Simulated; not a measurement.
System: Li$_{4}$NH, space group I4_1/a, 12 atoms in the primitive cell. The cell is scaled at fixed shape and fractional positions. At 7.83 Å³/atom, a = 4.527 Å, c = 9.169 Å (tetragonal axes). PBEsol with D3(BJ) dispersion, built-in PAW, collinear spin, random start that ends with little or no moment, no spin-orbit coupling, 8×8×8 k mesh, 420 eV cutoff.

At 9.8 GPa the direct gaps are 2.49 eV (Γ), 2.97 eV (N), 4.06 eV (P) and 4.19 eV (X).

How does each gap move from 4.9 GPa to 16.1 GPa?

Γ rises by 0.04 eV, N rises by 0.20 eV, P rises by 0.30 eV and X rises by 0.29 eV. Straight lines through the points have slopes of +4 at Γ, +18 at N, +26 at P and +26 at X (meV per GPa).

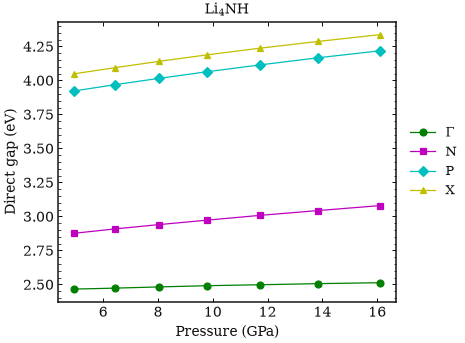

Direct gap at each named k point. In reduced coordinates of the cell that was run, N is (0, 0.5, 0), P is (0.25, 0.25, 0.25) and X is (0, 0, 0.5).

```
pressure  Γ (eV)  N (eV)  P (eV)  X (eV)  volume (Å³/atom)
 4.9 GPa    2.47    2.88    3.92    4.05              8.30
 6.4 GPa    2.47    2.91    3.97    4.09              8.14
 8.0 GPa    2.48    2.94    4.01    4.14              7.99
 9.8 GPa    2.49    2.97    4.06    4.19              7.83
11.7 GPa    2.50    3.01    4.11    4.24              7.67
13.8 GPa    2.51    3.04    4.17    4.29              7.52
16.1 GPa    2.51    3.08    4.22    4.34              7.36
```

The smallest gap over all k points computed is 2.07, 2.08, 2.09, 2.09, 2.10, 2.11 and 2.11 eV in turn; it lies up to 0.40 eV under the lowest value plotted. The PAW data sets were made with another functional. LDA, GGA and most meta-GGA functionals understate gaps.

Timing: 7 timed runs behind this (PBEsol+D3(BJ) single point; inputs of 12 atoms) needed 13 to 22 s of wall time each (median 16 s), on 4 threads of Arm Neoverse V2. Launch command: `dft run input.yaml --threads 4 --pin off --max-ram 10240MiB --backend cpu --events-out ev --progress --plain --runs-dir out`. The hosts were shared, so the times are rough. The program was a development build.
